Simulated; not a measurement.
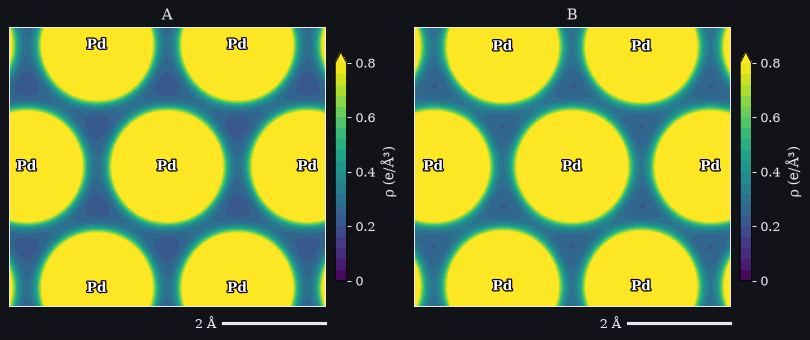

Pd. The valence charge density (pseudo) of two cells that differ in size, on the (010) plane of each (indices in the axes of the calculation cell), at one length scale and on one colour scale; one has 14.2 and the other 14.8 Å³ an atom.

Space group Fm-3m.

Computed with an electronic-structure code, Kohn-Sham DFT of a periodic cell, PBE, JTH PAW.

Core electrons are frozen (PAW), and the valence fields are smoothed inside the atomic spheres.

Question: Which is the denser cell? Describe the effect of the change.

Answer: Panel B is the smaller cell, by 4 % in volume. From the larger cell to the smaller, the shortest Pd–Pd contact goes from 2.75 to 2.72 Å, and the density at its midpoint from 0.29 to 0.32 e/Å³; the pressure goes from 7 to 16 GPa.

Run times: of two timed runs behind this (PBE single point), the shorter needed 1.9 s of wall time and the longer 2.1 s, on 2 threads of Arm Neoverse V2. The hosts were shared, so the times are rough. The program was a development build.
